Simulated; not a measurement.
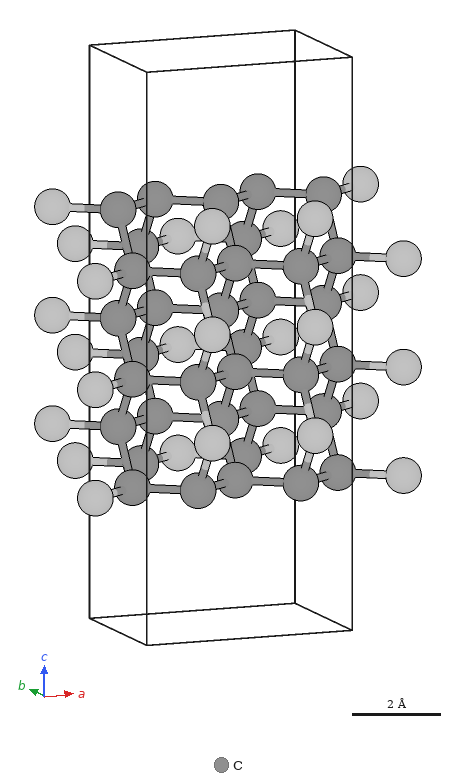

The starting structure (ball-and-stick view of the 2 × 1 repeat of the cell, with the vacuum cut short, seen slightly off an axis; neighbours outside the cell are drawn fainter). An atom can appear more than once, as a periodic image.

## C: geometry relaxation (part 1 of 3)

System: C (slab, 12 atoms in the cell).
Method: DFT PBEsol, scalar-relativistic, plane waves, PAW, no spin polarisation.

The structure derives from an entry of the Crystallography Open Database. The input holds or restrains some coordinates. It belongs to a series of runs on one base structure; here: clean slab, lower half held.

### The input
```yaml
crystal:
  lattice:
    - [2.5129226041, 0.0, 0.0]
    - [0.0, 3.5538092279, 0.0]
    - [0.0, 0.0, 23.2823065103]
  atoms:
    - { symbol: C, position: [0.5, 0.0, 0.3650841035] }
    - { symbol: C, position: [0.0, 0.25, 0.3650841035] }
    - { symbol: C, position: [0.0, 0.5, 0.4190504621] }
    - { symbol: C, position: [0.5, 0.75, 0.4190504621] }
    - { symbol: C, position: [0.5, 0.0, 0.4730168207] }
    - { symbol: C, position: [0.0, 0.25, 0.4730168207] }
    - { symbol: C, position: [0.0, 0.5, 0.5269831793] }
    - { symbol: C, position: [0.5, 0.75, 0.5269831793] }
    - { symbol: C, position: [0.5, 0.0, 0.5809495379] }
    - { symbol: C, position: [0.0, 0.25, 0.5809495379] }
    - { symbol: C, position: [0.0, 0.5, 0.6349158965] }
    - { symbol: C, position: [0.5, 0.75, 0.6349158965] }
basis:
  ecutwfc: 420
kpoints:
  mp_grid: { grid: [11, 8, 1] }
hamiltonian:
  xc: pbesol
scf:
  occupations: { method: gaussian, width: 0.05 }
output:
  forces: true
  eigenvalues: true
  write_density: true
  write_potential: true
  elf: true
  volumetric_format: npy
relax:
  adjacent_minimum: "off"
  f_tol: 0.03
  max_steps: 70
  constraints: [{ sites: [0, 1, 2, 3, 4, 5] }]
efield:
  axis: 3
  dipole_correction: true
  ramp_width: 0.04
```

Command:
```bash
dft run input.yaml --threads 1 --pin off --max-ram 2560MiB --backend cpu --events-out ev --progress --plain --runs-dir out
```

### What the program printed
```
Engine: dft, aarch64-unknown-linux-gnu
Pseudopotentials: kind: paw
Pseudopotential: C, paw, valence charge 4, recommended cutoff 420 eV (normal), C.paw
Functional definition: PBEsol
  exchange = pbesol_x
  correlation = pbesol_c
Crystal: 12 atoms, lattice volume = 207.921 Å³
Basis set: ecut = 420 eV, 4035 PW (Γ), exchange–correlation on 36×48×320 points (8 copies of the dense FFT grid, shifted against one another)
Bands: 36, of which v1, the nominal top of the filled ones, is band 24 counted from 1 (23 counted from 0)
Symmetry: 4 space group operations
k-points: 30 of 88
Non-local potential: C, projectors of the file, l = 0: 2, l = 1: 2, l = 2: 1
PAW form: soft (Blöchl's): semilocal exchange-correlation on the pseudo side does not see the compensation charge
PAW frozen core: C, regenerated for the run's functional, and the local potential with it (the file was generated under x = pbe(κ = 0.804, μ = 0.2195149727645171), c = pbe(β = 0.06672455060314922))
PAW one-centre angular grid: C, 110 points (default); XC on 64 Gauss nodes
Initial density: superposition of atomic densities (neutral atoms: chi_scale 0, normalization atom), corrected by the library's trained network
Initial wavefunctions: pseudopotential atomic-orbital guess
Functional: x = pbesol(κ = 0.804, μ = 0.12345679012345678), c = pbesol(β = 0.046)
SCF iter   1: F=—  HF=-2952.207453 eV  |F-HF|=—  |Δ(HF+E_count)|=         —  Δρ=1.05e-2  dr2=1.08e0  ethr=1.77e-3  p=0.000 e·Å  D=2.46e-14 V/Å  ΔV_dip=-0.00 eV  dr2_dipole=1.31e-6  V_vac-E_F(+/−)=5.15/5.15 eV  ⟨swp⟩=10.1  Hψ=7178  notcnv=0  defer=59
efield: sawtooth ramp at fractional position 0.9800 (placed from the atoms, in the widest stretch of the axis that holds none; the zero of the levels goes with the place), width 0.0400; the density the first Hamiltonian is built on has a dipole p = 0.000 e·Å; the dipole correction subtracts the counter field D = 2.46e-14 V/Å, which shifts the + side's vacuum level by -0.00 eV against the − side's; the planar-averaged density in the ramp window peaks in size at 7.6e-6 e/Å³
preconditioner: auto → LDOS  [metal: Δε(μ)=0.047 eV  Ē_g=14.964 eV  σ=0.050 eV  W_gap=0.49  n_scr=32 (ndim 8)  ℏωp=17.8 eV  f_vac=0.589  D(μ)=2.20/eV (n_scr^D=10)  β→1.0]
SCF iter   2: F=—  HF=-2952.057222 eV  |F-HF|=—  |Δ(HF+E_count)|=   1.50e-1  Δρ=4.48e-3  dr2=4.07e-2  ethr=1.77e-3  p=-0.000 e·Å  D=-1.46e-4 V/Å  ΔV_dip=0.00 eV  dr2_dipole=9.28e-6  V_vac-E_F(+/−)=5.95/5.95 eV  ⟨swp⟩=3.3  Hψ=1909  notcnv=0  defer=187
SCF iter   3: F=—  HF=-2952.050508 eV  |F-HF|=—  |Δ(HF+E_count)|=   6.71e-3  Δρ=1.68e-3  dr2=1.06e-2  ethr=8.47e-5  p=-0.000 e·Å  D=-7.35e-7 V/Å  ΔV_dip=0.00 eV  dr2_dipole=4.05e-8  V_vac-E_F(+/−)=6.01/6.01 eV  ⟨swp⟩=3.7  Hψ=2437  notcnv=0  defer=187
SCF iter   4: F=—  HF=-2952.047884 eV  |F-HF|=—  |Δ(HF+E_count)|=   2.62e-3  Δρ=3.87e-4  dr2=7.29e-4  ethr=2.21e-5  p=-0.000 e·Å  D=-2.34e-6 V/Å  ΔV_dip=0.00 eV  dr2_dipole=3.67e-8  V_vac-E_F(+/−)=6.05/6.05 eV  ⟨swp⟩=2.2  Hψ=1648  notcnv=0  defer=187
SCF iter   5: F=—  HF=-2952.047788 eV  |F-HF|=—  |Δ(HF+E_count)|=   9.58e-5  Δρ=9.38e-5  dr2=4.22e-5  ethr=1.52e-6  p=-0.000 e·Å  D=-2.92e-6 V/Å  ΔV_dip=0.00 eV  dr2_dipole=1.37e-9  V_vac-E_F(+/−)=6.06/6.06 eV  ⟨swp⟩=2.1  Hψ=1625  notcnv=0  defer=187
SCF iter   6: F=-2952.047788 eV  HF=-2952.047787 eV  |F-HF|=3.31e-7  |Δ(HF+E_count)|=   7.72e-7  Δρ=2.81e-5  dr2=2.85e-6  ethr=4.69e-8  p=-0.000 e·Å  D=-1.12e-6 V/Å  ΔV_dip=0.00 eV  dr2_dipole=1.76e-10  V_vac-E_F(+/−)=6.07/6.07 eV  ⟨swp⟩=27.1  Hψ=14498  notcnv=0
SCF 1 converged in 6 iterations: F = -2952.047788 eV  dr2 = 2.85e-6
  Residual-converged pass: ⟨swp⟩=1.1  Hψ=1202  notcnv=0  max |occ|·‖R‖ = 7.1e-9 eV (tolerance 1.0e-8 eV)  dr2=2.85e-6  dr2_onsite=1.82e-8  max |Δocc| = 3.7e-10
  greatest PAW one-centre occupation: 0.646 electrons in one spin orbital (limit 2), on the C atom at site 5 (counted from 0), in its partial waves of l = 0
relax step   1: F+E_penalty+E_count = -2952.04778757 eV  Δ(F+E_penalty+E_count) = +0.000e0 eV  max|allowed force component| = 4.448e0 eV/Å  Δτ_max = 0.0000 Å  (6 SCF iters, dr2 threshold 2.25e-5 eV, accepted)
Initial density: handed on by an earlier stage of this run
Initial wavefunctions: those handed on with the density
iter 1 solved again at ethr=4.67e-4 eV; its pass at ethr=3.10e-3 eV (dr2=2.24e-1 eV) is discarded
SCF iter   1: F=—  HF=-2952.742649 eV  |F-HF|=—  |Δ(HF+E_count)|=         —  Δρ=1.09e-2  dr2=2.26e-1  ethr=4.67e-4  p=-0.000 e·Å  D=-1.13e-6 V/Å  ΔV_dip=0.00 eV  dr2_dipole=6.66e-4  V_vac-E_F(+/−)=6.09/6.09 eV  ⟨swp⟩=2.0  Hψ=4894  notcnv=0  defer=187
efield: sawtooth ramp at fractional position 0.9800 (handed on by an earlier solve), width 0.0400; the density the first Hamiltonian is built on has a dipole p = -0.000 e·Å; the dipole correction subtracts the counter field D = -1.13e-6 V/Å, which shifts the + side's vacuum level by +0.00 eV against the − side's; the planar-averaged density in the ramp window peaks in size at 3.0e-7 e/Å³
preconditioner: auto → LDOS  [insulator: Δε(μ)=0.120 eV  Ē_g=15.455 eV  σ=0.050 eV  W_gap=0.62  n_scr=32 (ndim 8)  ℏωp=17.8 eV  f_vac=0.592  D(μ)=2.35/eV (n_scr^D=10)  ε∞_Penn≈2.3  β→1.0]
SCF iter   2: F=—  HF=-2952.711757 eV  |F-HF|=—  |Δ(HF+E_count)|=   3.09e-2  Δρ=7.07e-3  dr2=4.91e-1  ethr=4.67e-4  p=0.022 e·Å  D=1.93e-2 V/Å  ΔV_dip=-0.45 eV  dr2_dipole=1.35e-1  V_vac-E_F(+/−)=5.56/6.01 eV  ⟨swp⟩=3.7  Hψ=1997  notcnv=0  defer=187  recentre
SCF iter   3: F=—  HF=-2952.672619 eV  |F-HF|=—  |Δ(HF+E_count)|=   3.91e-2  Δρ=1.78e-3  dr2=2.69e-2  ethr=4.67e-4  p=0.015 e·Å  D=1.34e-2 V/Å  ΔV_dip=-0.31 eV  dr2_dipole=8.87e-3  V_vac-E_F(+/−)=5.80/6.11 eV  ⟨swp⟩=2.9  Hψ=1736  notcnv=0  defer=183
SCF iter   4: F=—  HF=-2952.672456 eV  |F-HF|=—  |Δ(HF+E_count)|=   1.63e-4  Δρ=4.29e-4  dr2=9.08e-4  ethr=5.59e-5  p=0.016 e·Å  D=1.41e-2 V/Å  ΔV_dip=-0.33 eV  dr2_dipole=1.90e-4  V_vac-E_F(+/−)=5.77/6.10 eV  ⟨swp⟩=1.9  Hψ=1329  notcnv=0  defer=179
SCF iter   5: F=-2952.672437 eV  HF=-2952.672448 eV  |F-HF|=1.07e-5  |Δ(HF+E_count)|=   7.58e-6  Δρ=9.62e-5  dr2=3.10e-5  ethr=2.08e-7  p=0.017 e·Å  D=1.47e-2 V/Å  ΔV_dip=-0.34 eV  dr2_dipole=7.15e-7  V_vac-E_F(+/−)=5.75/6.09 eV  ⟨swp⟩=26.5  Hψ=15014  notcnv=0
SCF 2 converged in 5 iterations: F = -2952.672437 eV  dr2 = 3.10e-5
  greatest PAW one-centre occupation: 0.650 electrons in one spin orbital (limit 2), on the C atom at site 11 (counted from 0), in its partial waves of l = 0
relax step   2: F+E_penalty+E_count = -2952.67243745 eV  Δ(F+E_penalty+E_count) = -6.246e-1 eV  max|allowed force component| = 2.031e0 eV/Å  Δτ_max = 0.1056 Å  (5 SCF iters, dr2 threshold 1.00e-4 eV, accepted)
iter 1 solved again at ethr=1.59e-3 eV; its pass at ethr=3.10e-3 eV (dr2=7.64e-1 eV) is discarded
SCF iter   1: F=—  HF=-2952.974286 eV  |F-HF|=—  |Δ(HF+E_count)|=         —  Δρ=2.20e-2  dr2=7.81e-1  ethr=1.59e-3  p=0.017 e·Å  D=1.47e-2 V/Å  ΔV_dip=-0.34 eV  dr2_dipole=3.22e-2  V_vac-E_F(+/−)=5.75/6.09 eV  ⟨swp⟩=1.0  Hψ=5926  notcnv=0  defer=96
efield: sawtooth ramp at fractional position 0.9800 (handed on by an earlier solve), width 0.0400; the density the first Hamiltonian is built on has a dipole p = 0.017 e·Å; the dipole correction subtracts the counter field D = 1.47e-2 V/Å, which shifts the + side's vacuum level by -0.34 eV against the − side's; the planar-averaged density in the ramp window peaks in size at 4.7e-7 e/Å³
preconditioner: auto → LDOS  [metal: Δε(μ)=0.045 eV  Ē_g=15.674 eV  σ=0.050 eV  W_gap=0.43  n_scr=32 (ndim 8)  ℏωp=17.8 eV  f_vac=0.601  D(μ)=2.56/eV (n_scr^D=10)  β→1.0]
SCF iter   2: F=—  HF=-2952.797570 eV  |F-HF|=—  |Δ(HF+E_count)|=   1.77e-1  Δρ=1.04e-2  dr2=3.56e-1  ethr=1.59e-3  p=0.060 e·Å  D=5.20e-2 V/Å  ΔV_dip=-1.21 eV  dr2_dipole=1.23e-2  V_vac-E_F(+/−)=4.89/6.10 eV  ⟨swp⟩=3.8  Hψ=2292  notcnv=0  defer=121
SCF iter   3: F=—  HF=-2952.695281 eV  |F-HF|=—  |Δ(HF+E_count)|=   1.02e-1  Δρ=1.22e-3  dr2=4.19e-3  ethr=7.43e-4  p=0.045 e·Å  D=3.89e-2 V/Å  ΔV_dip=-0.91 eV  dr2_dipole=3.37e-5  V_vac-E_F(+/−)=5.22/6.12 eV  ⟨swp⟩=3.2  Hψ=2000  notcnv=0  defer=189
SCF iter   4: F=—  HF=-2952.694376 eV  |F-HF|=—  |Δ(HF+E_count)|=   9.04e-4  Δρ=4.44e-4  dr2=5.87e-4  ethr=8.73e-6  p=0.046 e·Å  D=4.02e-2 V/Å  ΔV_dip=-0.94 eV  dr2_dipole=1.04e-5  V_vac-E_F(+/−)=5.19/6.13 eV  ⟨swp⟩=3.6  Hψ=2544  notcnv=0  defer=176
SCF iter   5: F=—  HF=-2952.694266 eV  |F-HF|=—  |Δ(HF+E_count)|=   1.10e-4  Δρ=1.22e-4  dr2=4.47e-5  ethr=1.22e-6  p=0.046 e·Å  D=4.04e-2 V/Å  ΔV_dip=-0.94 eV  dr2_dipole=6.32e-7  V_vac-E_F(+/−)=5.19/6.13 eV  ⟨swp⟩=2.2  Hψ=1701  notcnv=0  defer=176
SCF iter   6: F=-2952.694279 eV  HF=-2952.694282 eV  |F-HF|=3.14e-6  |Δ(HF+E_count)|=   1.61e-5  Δρ=5.21e-5  dr2=9.45e-6  ethr=9.31e-8  p=0.047 e·Å  D=4.05e-2 V/Å  ΔV_dip=-0.94 eV  dr2_dipole=3.16e-7  V_vac-E_F(+/−)=5.19/6.13 eV  ⟨swp⟩=27.3  Hψ=14836  notcnv=0
SCF 3 converged in 6 iterations: F = -2952.694279 eV  dr2 = 9.45e-6
  Residual-converged pass: ⟨swp⟩=1.0  Hψ=1200  notcnv=0  max |occ|·‖R‖ = 7.0e-9 eV (tolerance 1.0e-8 eV)  dr2=9.45e-6  dr2_onsite=7.01e-8  max |Δocc| = 2.1e-12
  greatest PAW one-centre occupation: 0.677 electrons in one spin orbital (limit 2), on the C atom at site 10 (counted from 0), in its partial waves of l = 0
relax step   3: F+E_penalty+E_count = -2952.69427914 eV  Δ(F+E_penalty+E_count) = -2.184e-2 eV  max|allowed force component| = 1.844e0 eV/Å  Δτ_max = 0.1915 Å  (6 SCF iters, dr2 threshold 1.00e-4 eV, accepted)
iter 1 solved again at ethr=1.85e-3 eV; its pass at ethr=3.10e-3 eV (dr2=8.89e-1 eV) is discarded
SCF iter   1: F=—  HF=-2952.847972 eV  |F-HF|=—  |Δ(HF+E_count)|=         —  Δρ=1.97e-2  dr2=8.86e-1  ethr=1.85e-3  p=0.047 e·Å  D=4.05e-2 V/Å  ΔV_dip=-0.94 eV  dr2_dipole=1.47e-1  V_vac-E_F(+/−)=5.24/6.18 eV  ⟨swp⟩=1.0  Hψ=5368  notcnv=0  defer=119
efield: sawtooth ramp at fractional position 0.9800 (handed on by an earlier solve), width 0.0400; the density the first Hamiltonian is built on has a dipole p = 0.047 e·Å; the dipole correction subtracts the counter field D = 4.05e-2 V/Å, which shifts the + side's vacuum level by -0.94 eV against the − side's; the planar-averaged density in the ramp window peaks in size at 8.3e-7 e/Å³
preconditioner: auto → LDOS  [metal: Δε(μ)=0.037 eV  Ē_g=15.319 eV  σ=0.050 eV  W_gap=0.39  n_scr=32 (ndim 8)  ℏωp=17.8 eV  f_vac=0.594  D(μ)=1.57/eV (n_scr^D=8)  β→1.0]
SCF iter   2: F=—  HF=-2952.859831 eV  |F-HF|=—  |Δ(HF+E_count)|=   1.19e-2  Δρ=1.31e-2  dr2=1.07e0  ethr=1.85e-3  p=0.009 e·Å  D=8.13e-3 V/Å  ΔV_dip=-0.19 eV  dr2_dipole=2.62e-1  V_vac-E_F(+/−)=5.85/6.04 eV  ⟨swp⟩=3.6  Hψ=2354  notcnv=0  defer=133
SCF iter   3: F=—  HF=-2952.650985 eV  |F-HF|=—  |Δ(HF+E_count)|=   2.09e-1  Δρ=1.43e-3  dr2=1.62e-2  ethr=1.85e-3  p=0.036 e·Å  D=3.10e-2 V/Å  ΔV_dip=-0.72 eV  dr2_dipole=6.95e-3  V_vac-E_F(+/−)=5.39/6.12 eV  ⟨swp⟩=2.7  Hψ=1812  notcnv=0  defer=183
SCF iter   4: F=—  HF=-2952.650963 eV  |F-HF|=—  |Δ(HF+E_count)|=   2.16e-5  Δρ=4.21e-4  dr2=6.17e-4  ethr=3.38e-5  p=0.040 e·Å  D=3.46e-2 V/Å  ΔV_dip=-0.80 eV  dr2_dipole=2.74e-6  V_vac-E_F(+/−)=5.32/6.12 eV  ⟨swp⟩=2.5  Hψ=1884  notcnv=0  defer=184
SCF iter   5: F=—  HF=-2952.650852 eV  |F-HF|=—  |Δ(HF+E_count)|=   1.11e-4  Δρ=8.36e-5  dr2=2.19e-5  ethr=1.28e-6  p=0.040 e·Å  D=3.51e-2 V/Å  ΔV_dip=-0.82 eV  dr2_dipole=3.82e-6  V_vac-E_F(+/−)=5.30/6.12 eV  ⟨swp⟩=2.3  Hψ=1823  notcnv=0  defer=184
SCF iter   6: F=-2952.650859 eV  HF=-2952.650857 eV  |F-HF|=1.70e-6  |Δ(HF+E_count)|=   4.94e-6  Δρ=2.61e-5  dr2=1.00e-6  ethr=4.55e-8  p=0.040 e·Å  D=3.51e-2 V/Å  ΔV_dip=-0.82 eV  dr2_dipole=2.79e-10  V_vac-E_F(+/−)=5.30/6.12 eV  ⟨swp⟩=25.6  Hψ=13068  notcnv=0
SCF 4 converged in 6 iterations: F = -2952.650859 eV  dr2 = 1.00e-6
  Residual-converged pass: ⟨swp⟩=1.0  Hψ=1201  notcnv=0  max |occ|·‖R‖ = 7.0e-9 eV (tolerance 1.0e-8 eV)  dr2=1.00e-6  dr2_onsite=2.09e-8  max |Δocc| = 2.4e-10
  greatest PAW one-centre occupation: 0.669 electrons in one spin orbital (limit 2), on the C atom at site 11 (counted from 0), in its partial waves of l = 0
relax step   4: F+E_penalty+E_count = -2952.65085902 eV  Δ(F+E_penalty+E_count) = +4.342e-2 eV  max|allowed force component| = 1.925e0 eV/Å  Δτ_max = 0.1458 Å  (6 SCF iters, dr2 threshold 1.00e-4 eV, rejected (line search))
iter 1 solved again at ethr=9.22e-4 eV; its pass at ethr=3.10e-3 eV (dr2=4.43e-1 eV) is discarded
```

Timing: a run of the PBEsol relaxation behind this (12 atoms in its input) needed 8.1 min of wall time on one thread of Intel Xeon at 2.5 GHz (Skylake/Cascade Lake), with a peak memory of 0.5 GiB. The host was shared, so the time is rough. The program was a development build.
